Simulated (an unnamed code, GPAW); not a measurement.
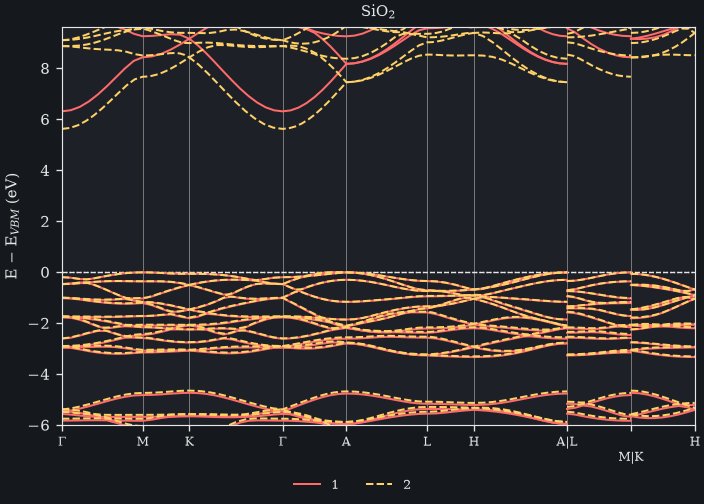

Band structures of SiO2, space group P6_222, 9 atoms in the cell (a = 5.061 Å, c = 5.541 Å (hexagonal axes)), by two methods on the same cell. Each is counted from its own valence-band top.

Q: Which curve is which? The methods: PBEsol (unnamed code), rSCAN (GPAW).

A: 1 is rSCAN (GPAW); 2 is PBEsol (unnamed code). rSCAN (GPAW) gives a gap of 6.31 eV along the path and PBEsol (unnamed code) gives a gap of 5.62 eV along the path.

Settings. rSCAN (GPAW): GPAW PAW data sets (gpaw-data 1.2.1), no spin polarisation, no spin-orbit coupling, 4×4×3 k mesh, 800 eV cutoff, Fermi-Dirac smearing of 0.05 eV (GPAW). PBEsol (unnamed code): unnamed-code PAW, no spin polarisation, no spin-orbit coupling, 6×6×5 k mesh, 420 eV cutoff, Fermi-Dirac smearing of 0.05 eV (unnamed code).

Bands are joined in order of energy. The two runs differ in program as well. The PAW data sets were made with another functional. LDA, GGA and most meta-GGA functionals understate gaps. The usual form of SiO2 is α-quartz. rSCAN (GPAW): the k mesh is coarse.

Wall times with 9 atoms in the input: PBEsol band structure in the unnamed code, 27 s on 4 threads of Intel Xeon at 2.5 GHz (Skylake/Cascade Lake). The hosts were shared, and the unnamed code was a development build.
